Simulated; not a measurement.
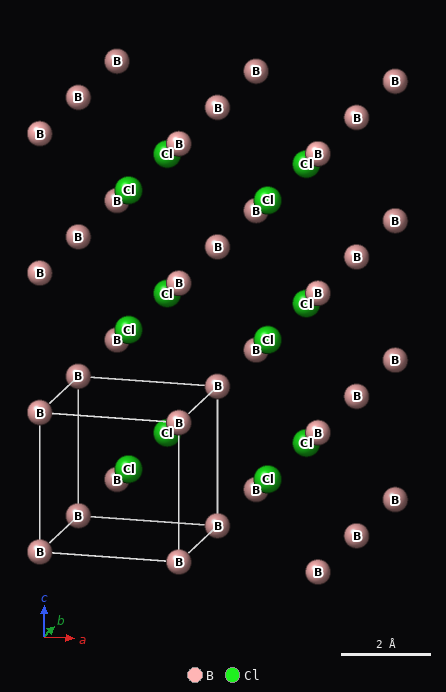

The starting point is a symmetric starting cell of BCl (made from another compound by putting B in place of Tl). Style: ball-and-stick. Shown: the cell of the calculation, repeated 2 × 2 × 3 with one cell outlined, slightly off an axis.

Computed with DFT PBE, scalar-relativistic, plane waves, PAW. Settings: plane-wave cutoff 420 eV; k-point mesh 10 × 10 × 10; occupations gaussian; smearing width 0.02 eV; no spin polarisation.

Now this is done to it. All lengths are scaled by +3.1 % (volume +9.5 %), the atoms keeping their fractional coordinates. No relaxation follows. The starting cell wasn't computed here and needn't be at equilibrium, so pressure and forces aren't due to the change alone.

What is the effect?

The space group stays Pm-3m (No. 221). The pressure is −2.5 GPa (not all of it need come from the change, since the unchanged cell can be under pressure at this level too). All forces vanish by symmetry.

Drawn alike, the variant:

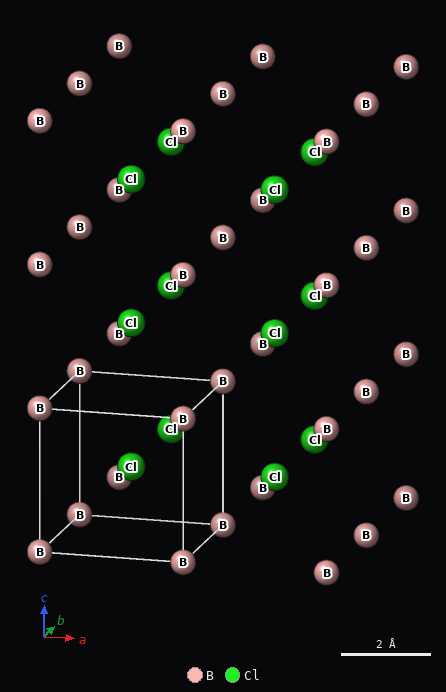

The PBE single point behind this (2 atoms in its input) needed 2.9 s of wall time on one thread (processor not recorded). Launch command: `dft run input.yaml --threads 1 --pin off --max-ram 1331MiB --backend cpu --events-out ev --progress --plain --runs-dir out`. The program was a development build.
